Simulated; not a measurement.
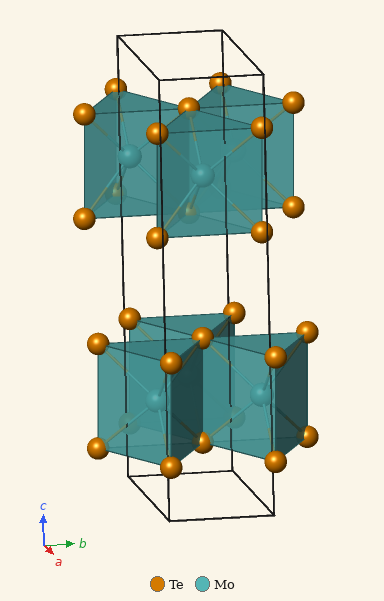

The crystal in a polyhedral representation, seen slightly off an axis. One conventional unit cell is outlined, and atoms on its boundary appear in each equivalent place. A few atoms beyond the faces are included.

Te2Mo, space group C2/m (No. 12), a = 6.17 Å, b = 3.56 Å, c = 14.81 Å, α = 90.00°, β = 95.98°, γ = 90.00°.

Electronic-structure method: unnamed code, DFT r2SCAN, scalar-relativistic, plane waves, PAW. Parameters: a kinetic-energy cutoff of 500 eV, k-points about 0.23 Å⁻¹ apart, Gaussian smearing of 0.05 eV, no spin polarisation.

**Classify it as metallic or gapped, with the value.**

A semiconductor at this level, with a gap of 1.03 eV on the k-mesh (the true edges may lie between mesh points, so the gap can be somewhat smaller).

**State the hydrostatic pressure.**

The computed pressure is 0.4 GPa (compressed: it would expand). The stress isn't hydrostatic: its largest component is 1.1 GPa in size.

Starting structure: a structure as deposited in the Crystallography Open Database. The cell was then strained or its atoms displaced on purpose. An electronic-structure calculation with the program was run on it.

Cost: the r2SCAN single point behind this (6 atoms in its input) needed 52 s of wall time on 2 threads of Intel Xeon at 2.5 GHz (Skylake/Cascade Lake), with a peak memory of 1 GiB. The command was `dft run input.yaml --threads 2 --pin off --max-ram 5120MiB --backend cpu --events-out ev --progress --plain --runs-dir out`. The host was shared with other jobs. The program was a development build.
